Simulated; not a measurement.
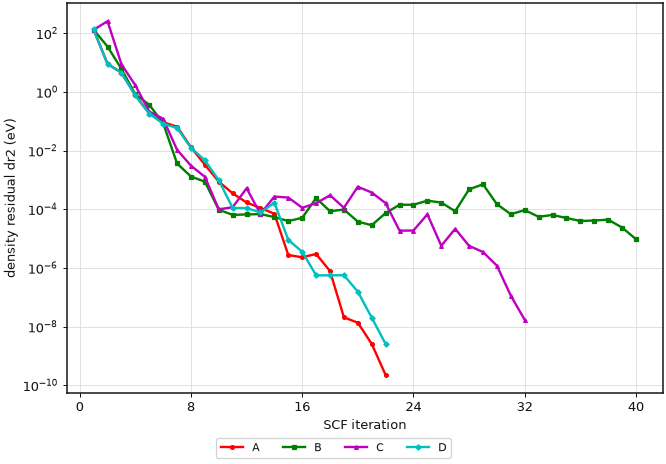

Several SCF runs on one cell, each with SCF settings of its own.
The run: Sr2RuO4 (I4/mmm, 7 atoms in the cell), by the program, DFT, PBE, PAW, plane waves, scalar-relativistic; cutoff 420 eV, 5×5×7 k-mesh, Gaussian smearing of 0.02 eV, collinear spins.

A: default SCF settings
B: MSR1 mixing, preconditioner ldos
C: MSR1 mixing, preconditioner resta (dropped by the program for a metal)
D: 2 bands beyond the filled ones

### How did each run end?

Run A converged in 22 iterations. Run D converged in 22 iterations. Run C converged in 32 iterations. Run B stopped unconverged after 40 (slow but unfinished convergence).

The converged runs agree in energy within 1 meV per atom.

Cost: 4 timed runs behind this (inputs of 7 atoms; 1 unconverged or failed) lasted 28 to 51 s of wall time each, on 2 threads (processor not recorded). The program was a development build.
